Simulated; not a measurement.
# Geometry relaxation of TiSi₂ (part 1 of 2)

- system: TiSi₂ (Fddd, 6 atoms in the cell)
- method: DFT PBEsol, scalar-relativistic, plane waves, PAW, no spin polarisation

The structure derives from an entry of the Crystallography Open Database. It belongs to a series of runs on one base structure; here: volume × 0.91, shape and atoms relaxed.

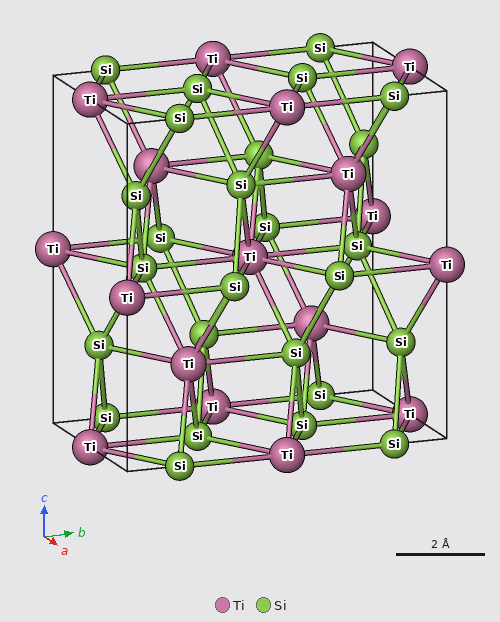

Fig. 1: The starting structure (ball-and-stick view of the cell 4 times as large as that of the calculation, set on its symmetry axes, seen slightly off an axis).

## Results in brief

| quantity | value |
| --- | --- |
| outcome | converged |
| space group (tolerance 0.01 Å) | Fddd (70) |
| electrons treated | 40 |
| free energy | −7437.4235 eV |
| Fermi energy | 14.182 eV |
| gap on the k-point mesh | none (metallic) |
| pressure | 17.42 GPa |
| final volume | 75.31 Å³ |
| largest force (length of the vector) at the end | 0.002 eV/Å |
| final cell | a = 5.719 Å, b = 4.741 Å, c = 4.567 Å, α = 75.80°, β = 53.47°, γ = 50.73° |
| hardware | 1 thread of Intel Xeon @ 2.50GHz (Skylake/Cascade Lake), 192 GiB of memory available, shared host |
| wall time | 2.3 min |
| peak memory | 0.63 GiB |

## Notes

The cell is under a pressure of 17.4 GPa at this level, so it is not at its volume of zero pressure.

## Input
```yaml
crystal:
  lattice:
    - [0.0, 3.9500651579, 4.1346025358]
    - [2.3055036913, 0.0, 4.1346025358]
    - [2.3055036913, 3.9500651579, 0.0]
  atoms:
    - { symbol: Ti, position: [0.75, 0.75, 0.75] }
    - { symbol: Ti, position: [0.5, 0.5, 0.5] }
    - { symbol: Si, position: [0.0859010666, 0.4140989334, 0.0859010666] }
    - { symbol: Si, position: [0.4140989334, 0.0859010666, 0.4140989334] }
    - { symbol: Si, position: [0.1640989334, 0.8359010666, 0.1640989334] }
    - { symbol: Si, position: [0.8359010666, 0.1640989334, 0.8359010666] }
basis:
  ecutwfc: 420
kpoints:
  mp_grid: { grid: [10, 10, 10] }
hamiltonian:
  xc: pbesol
scf:
  occupations: { method: gaussian, width: 0.1 }
output:
  forces: true
  stress: true
  eigenvalues: true
relax:
  adjacent_minimum: "off"
  f_tol: 0.01
  max_steps: 30
  cell: { stress_tol: 0.1, fix: [volume] }
```

Launch command:
```bash
dft run input.yaml --threads 1 --pin off --max-ram 2560MiB --backend cpu --events-out ev --progress --plain --runs-dir out
```

## The program's output
```
Engine: dft, x86_64-unknown-linux-gnu
Pseudopotentials: kind: paw
Pseudopotential: Ti, paw, valence charge 12, recommended cutoff 420 eV (normal), Ti.paw
Pseudopotential: Si, paw, valence charge 4, recommended cutoff 420 eV (normal), Si.paw
Functional definition: PBEsol
  exchange = pbesol_x
  correlation = pbesol_c
Crystal: 6 atoms, lattice volume = 75.307 Å³
Basis set: ecut = 420 eV, 1483 PW (Γ), exchange–correlation on 80×64×64 points (8 copies of the dense FFT grid, shifted against one another)
Bands: 26, of which v1, the nominal top of the filled ones, is band 20 counted from 1 (19 counted from 0)
Symmetry: 8 space group operations
Space group: Fddd (ITA 70), of the structure as read, at distance tolerance 4.2e-5 Å
k-points: 171 of 1000
Non-local potential: Ti, projectors of the file, l = 0: 3, l = 1: 2, l = 2: 3, l = 3: 1
Non-local potential: Si, projectors of the file, l = 0: 2, l = 1: 2, l = 2: 2
PAW form: soft (Blöchl's): semilocal exchange-correlation on the pseudo side does not see the compensation charge
PAW frozen core: Ti, regenerated for the run's functional, and the local potential with it (the file was generated under x = pbe(κ = 0.804, μ = 0.2195149727645171), c = pbe(β = 0.06672455060314922))
PAW frozen core: Si, regenerated for the run's functional, and the local potential with it (the file was generated under x = pbe(κ = 0.804, μ = 0.2195149727645171), c = pbe(β = 0.06672455060314922))
PAW one-centre angular grid: Ti, 590 points (default); XC on 64 Gauss nodes
PAW one-centre angular grid: Si, 110 points (default); XC on 64 Gauss nodes
Initial density: superposition of atomic densities (neutral atoms: chi_scale 0, normalization atom), corrected by the library's trained network
Initial wavefunctions: pseudopotential atomic-orbital guess
Functional: x = pbesol(κ = 0.804, μ = 0.12345679012345678), c = pbesol(β = 0.046)
SCF iter   1: F=—  HF=-7437.429826 eV  |F-HF|=—  |Δ(HF+E_count)|=         —  Δρ=4.90e-3  dr2=2.61e-2  ethr=1.77e-3  ⟨swp⟩=6.1  Hψ=22370  notcnv=0  defer=3
preconditioner: auto → Kerker (q_TF=auto, 2.455 Å⁻¹)  [metal: Δε(μ)=0.013 eV  Ē_g=6.904 eV  σ=0.100 eV  W_gap=0.08  n_scr=16 (ndim 8)  ℏωp=21.0 eV  f_vac=0.000  D(μ)=1.97/eV (n_scr^D=12)]
SCF iter   2: F=—  HF=-7437.425030 eV  |F-HF|=—  |Δ(HF+E_count)|=   4.80e-3  Δρ=2.89e-3  dr2=8.94e-3  ethr=6.53e-5  ⟨swp⟩=1.0  Hψ=5814  notcnv=0  defer=5
SCF iter   3: F=—  HF=-7437.422648 eV  |F-HF|=—  |Δ(HF+E_count)|=   2.38e-3  Δρ=2.38e-4  dr2=4.54e-5  ethr=2.24e-5  ⟨swp⟩=2.0  Hψ=6143  notcnv=0  defer=5
SCF iter   4: F=—  HF=-7437.422638 eV  |F-HF|=—  |Δ(HF+E_count)|=   9.92e-6  Δρ=9.48e-5  dr2=7.01e-6  ethr=1.14e-7  ⟨swp⟩=2.4  Hψ=7091  notcnv=0  defer=5
SCF iter   5: F=—  HF=-7437.422637 eV  |F-HF|=—  |Δ(HF+E_count)|=   1.50e-6  Δρ=2.19e-5  dr2=2.30e-7  ethr=1.75e-8  ⟨swp⟩=2.9  Hψ=7677  notcnv=0  defer=5
SCF iter   6: F=-7437.422637 eV  HF=-7437.422637 eV  |F-HF|=9.40e-9  |Δ(HF+E_count)|=   2.72e-8  Δρ=3.89e-6  dr2=1.29e-8  ethr=2.50e-10  ⟨swp⟩=8.5  Hψ=18660  notcnv=0
SCF 1 converged in 6 iterations: F = -7437.422637 eV  dr2 = 1.29e-8
  greatest PAW one-centre occupation: 0.999 electrons in one spin orbital (limit 2), on the Ti atom at site 1 (counted from 0), in its partial waves of l = 0
relax step   1: F+E_penalty+E_count = -7437.42263692 eV  Δ(F+E_penalty+E_count) = +0.000e0 eV  max|allowed force component| = 1.716e-2 eV/Å  Δτ_max = 0.0000 Å  P = +17.533 GPa  Ω = 75.307 Å³  fix = [volume]  reactions: volume +17.533 GPa  (6 SCF iters, dr2 threshold 1.00e-7 eV, accepted)
Initial density: handed on by an earlier stage of this run
Initial wavefunctions: those handed on with the density
iter 1 solved again at ethr=4.04e-7 eV; its pass at ethr=3.10e-3 eV (dr2=1.62e-4 eV) is discarded
SCF iter   1: F=—  HF=-7437.423555 eV  |F-HF|=—  |Δ(HF+E_count)|=         —  Δρ=5.28e-4  dr2=1.95e-4  ethr=4.04e-7  ⟨swp⟩=2.0  Hψ=22166  notcnv=0
preconditioner: auto → Kerker (q_TF=auto, 2.455 Å⁻¹)  [metal: Δε(μ)=0.050 eV  Ē_g=6.912 eV  σ=0.100 eV  W_gap=0.27  n_scr=16 (ndim 8)  ℏωp=21.0 eV  f_vac=0.000  D(μ)=2.04/eV (n_scr^D=16)]
SCF iter   2: F=—  HF=-7437.423506 eV  |F-HF|=—  |Δ(HF+E_count)|=   4.94e-5  Δρ=2.88e-4  dr2=6.24e-5  ethr=4.04e-7  ⟨swp⟩=1.0  Hψ=4446  notcnv=0
SCF iter   3: F=—  HF=-7437.423481 eV  |F-HF|=—  |Δ(HF+E_count)|=   2.42e-5  Δρ=3.58e-5  dr2=8.69e-7  ethr=1.56e-7  ⟨swp⟩=2.5  Hψ=7256  notcnv=0
iter 4 did not close the SCF: its close was put off for the readings that it lacked (scf_convergence_deferred on its scf_iter line)
SCF iter   4: F=-7437.423481 eV  HF=-7437.423481 eV  |F-HF|=2.09e-8  |Δ(HF+E_count)|=   2.46e-7  Δρ=7.37e-6  dr2=2.87e-8  ethr=2.17e-9  ⟨swp⟩=2.4  Hψ=6789  notcnv=0
iter 5 did not close the SCF: its close was put off for the readings that it lacked (scf_convergence_deferred on its scf_iter line)
SCF iter   5: F=-7437.423481 eV  HF=-7437.423481 eV  |F-HF|=1.69e-10  |Δ(HF+E_count)|=   4.52e-9  Δρ=2.01e-6  dr2=1.34e-9  ethr=7.19e-11  ⟨swp⟩=2.1  Hψ=7221  notcnv=0
SCF iter   6: F=-7437.423481 eV  HF=-7437.423481 eV  |F-HF|=2.36e-11  |Δ(HF+E_count)|=  2.18e-11  Δρ=2.53e-7  dr2=3.71e-11  ethr=3.36e-12  ⟨swp⟩=1.0  Hψ=12847  notcnv=0
SCF 2 converged in 6 iterations: F = -7437.423481 eV  dr2 = 3.71e-11
relax step   2: F+E_penalty+E_count = -7437.42348110 eV  Δ(F+E_penalty+E_count) = -8.442e-4 eV  max|allowed force component| = 2.591e-3 eV/Å  Δτ_max = 0.0010 Å  P = +17.408 GPa  Ω = 75.307 Å³  energy of the carried Pulay correction = -2.561e-18 eV  fix = [volume]  reactions: volume +17.408 GPa  (6 SCF iters, dr2 threshold 6.00e-7 eV, accepted)
iter 1 solved again at ethr=5.73e-9 eV; its pass at ethr=3.10e-3 eV (dr2=2.29e-6 eV) is discarded
SCF iter   1: F=—  HF=-7437.423502 eV  |F-HF|=—  |Δ(HF+E_count)|=         —  Δρ=6.30e-5  dr2=2.83e-6  ethr=5.73e-9  ⟨swp⟩=2.1  Hψ=21881  notcnv=0
preconditioner: auto → Kerker (q_TF=auto, 2.455 Å⁻¹)  [metal: Δε(μ)=0.053 eV  Ē_g=6.913 eV  σ=0.100 eV  W_gap=0.29  n_scr=16 (ndim 8)  ℏωp=21.0 eV  f_vac=0.000  D(μ)=2.03/eV (n_scr^D=16)]
SCF iter   2: F=—  HF=-7437.423504 eV  |F-HF|=—  |Δ(HF+E_count)|=   2.89e-6  Δρ=3.48e-5  dr2=9.25e-7  ethr=5.73e-9  ⟨swp⟩=1.0  Hψ=4449  notcnv=0
iter 3 did not close the SCF: its close was put off for the readings that it lacked (scf_convergence_deferred on its scf_iter line)
SCF iter   3: F=-7437.423504 eV  HF=-7437.423504 eV  |F-HF|=4.79e-9  |Δ(HF+E_count)|=   3.47e-7  Δρ=4.18e-6  dr2=1.13e-8  ethr=2.31e-9  ⟨swp⟩=2.6  Hψ=6811  notcnv=0
iter 4 did not close the SCF: its close was put off for the readings that it lacked (scf_convergence_deferred on its scf_iter line)
SCF iter   4: F=-7437.423504 eV  HF=-7437.423504 eV  |F-HF|=3.00e-10  |Δ(HF+E_count)|=   3.16e-9  Δρ=9.00e-7  dr2=4.41e-10  ethr=2.82e-11  ⟨swp⟩=2.5  Hψ=6856  notcnv=0
iter 5 did not close the SCF: its close was put off for the readings that it lacked (scf_convergence_deferred on its scf_iter line)
SCF iter   5: F=-7437.423504 eV  HF=-7437.423504 eV  |F-HF|=2.73e-12  |Δ(HF+E_count)|=  5.73e-11  Δρ=2.45e-7  dr2=2.30e-11  ethr=1.10e-12  ⟨swp⟩=2.7  Hψ=7740  notcnv=0
SCF iter   6: F=-7437.423504 eV  HF=-7437.423504 eV  |F-HF|=2.73e-12  |Δ(HF+E_count)|=  1.82e-12  Δρ=3.13e-8  dr2=5.89e-13  ethr=1.00e-12  ⟨swp⟩=1.0  Hψ=9576  notcnv=0
SCF 3 converged in 6 iterations: F = -7437.423504 eV  dr2 = 5.89e-13
relax step   3: F+E_penalty+E_count = -7437.42350410 eV  Δ(F+E_penalty+E_count) = -2.300e-5 eV  max|allowed force component| = 1.593e-3 eV/Å  Δτ_max = 0.0001 Å  P = +17.419 GPa  Ω = 75.307 Å³  energy of the carried Pulay correction = +5.122e-18 eV  fix = [volume]  reactions: volume +17.419 GPa  (6 SCF iters, dr2 threshold 6.84e-8 eV, accepted)
Initial wavefunctions: pseudopotential atomic-orbital guess (no wavefunctions were taken with the density)
iter 1 solved again at ethr=5.90e-8 eV; its pass at ethr=3.10e-3 eV (dr2=2.36e-5 eV) is discarded
SCF iter   1: F=—  HF=-7437.423501 eV  |F-HF|=—  |Δ(HF+E_count)|=         —  Δρ=2.10e-6  dr2=2.74e-10  ethr=5.90e-8  ⟨swp⟩=3.0  Hψ=32779  notcnv=0
eigensolver tolerance schedule: the retry pair's looser diagonalisation over-reported the residual by 86222.97 of it (diagonalisation noise at an unbounded share of the residual, at the tolerance the schedule requests for it); recorded, not acted on — ethr = c·dr2/N_el stays at c = 1.0e-1
SCF iter   2: F=—  HF=-7437.423506 eV  |F-HF|=—  |Δ(HF+E_count)|=   4.21e-6  Δρ=1.09e-6  dr2=7.10e-11  ethr=1.00e-12  ⟨swp⟩=3.0  Hψ=9458  notcnv=0
iter 3 did not close the SCF: its close was put off for the readings that it lacked (scf_convergence_deferred on its scf_iter line)
SCF iter   3: F=-7437.423506 eV  HF=-7437.423506 eV  |F-HF|=0.00e0  |Δ(HF+E_count)|=  2.57e-10  Δρ=1.40e-7  dr2=5.45e-12  ethr=1.00e-12  ⟨swp⟩=1.0  Hψ=4446  notcnv=0
iter 4 did not close the SCF: its close was put off for the readings that it lacked (scf_convergence_deferred on its scf_iter line)
SCF iter   4: F=-7437.423506 eV  HF=-7437.423506 eV  |F-HF|=9.09e-13  |Δ(HF+E_count)|=  2.73e-12  Δρ=2.89e-8  dr2=2.62e-13  ethr=1.00e-12  ⟨swp⟩=1.0  Hψ=4446  notcnv=0
iter 5 did not close the SCF: its close was put off for the readings that it lacked (scf_convergence_deferred on its scf_iter line)
SCF iter   5: F=-7437.423506 eV  HF=-7437.423506 eV  |F-HF|=9.09e-13  |Δ(HF+E_count)|=  9.09e-13  Δρ=1.43e-8  dr2=7.78e-14  ethr=1.00e-12  ⟨swp⟩=1.0  Hψ=4446  notcnv=0
iter 6 did not close the SCF: its close was put off for the readings that it lacked (scf_convergence_deferred on its scf_iter line)
SCF iter   6: F=-7437.423506 eV  HF=-7437.423506 eV  |F-HF|=1.82e-12  |Δ(HF+E_count)|=  1.82e-12  Δρ=2.26e-9  dr2=3.78e-15  ethr=1.00e-12  ⟨swp⟩=1.0  Hψ=4446  notcnv=0
SCF iter   7: F=-7437.423506 eV  HF=-7437.423506 eV  |F-HF|=2.73e-12  |Δ(HF+E_count)|=  2.73e-12  Δρ=8.47e-10  dr2=3.27e-16  ethr=1.00e-12  ⟨swp⟩=1.0  Hψ=9657  notcnv=0
SCF 4 converged in 7 iterations: F = -7437.423506 eV  dr2 = 3.27e-16
relax step   4: F+E_penalty+E_count = -7437.42350566 eV  Δ(F+E_penalty+E_count) = -1.566e-6 eV  max|allowed force component| = 1.586e-3 eV/Å  Δτ_max = 0.0000 Å  P = +17.419 GPa  Ω = 75.307 Å³  fix = [volume]  reactions: volume +17.419 GPa  stress off target by 2.39e-2 GPa on what of the cell is left free  SCF on the basis re-selected at this cell (its energy is not comparable with the rows above)  (7 SCF iters)
```
